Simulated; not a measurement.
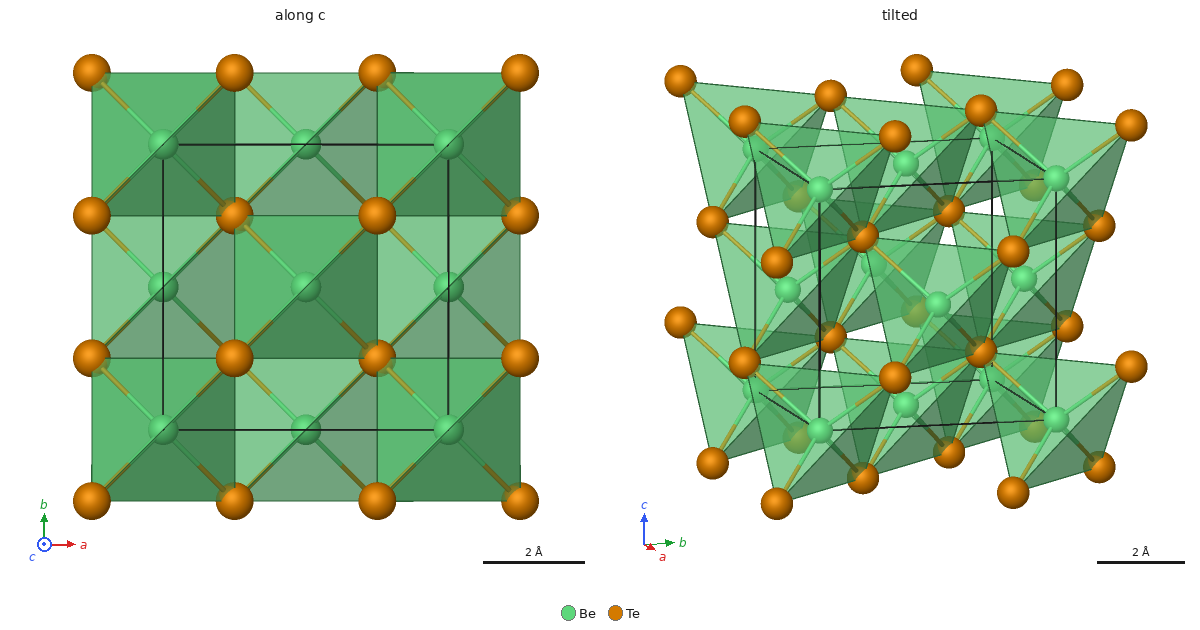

We look at a polyhedral model of the crystal along the c axis and slightly off an axis. Thin lines show the conventional unit cell, with boundary atoms drawn in all their periodic places. Some neighbours outside the box are added.

BeTe, space group F-43m (No. 216), a = 5.66 Å, b = 5.66 Å, c = 5.66 Å, α = 90.00°, β = 90.00°, γ = 90.00°.

Computational set-up: unnamed code, G0W0 on PBE0, plane waves, PAW, plane waves up to 420 eV, k-points about 0.32 Å⁻¹ apart, no spin polarisation.

### Metal or not?

An insulator with a GW gap of 3.37 eV on the k-mesh; by the Kohn–Sham levels that the GW step starts from, with a gap of 3.35 eV, indirect; the smallest direct gap is 5.16 eV.

It goes back to a structure listed in the Materials Project. Earlier steps of the study may have refined or changed the cell and positions. The program was used for an electronic-structure calculation on it.

Run time: the run behind this (2 atoms in its input) took 45 s on one NVIDIA H100 GPU, with 2 threads of AMD EPYC 7R13 (Zen 3). The host was shared with other jobs. The program was a development build.
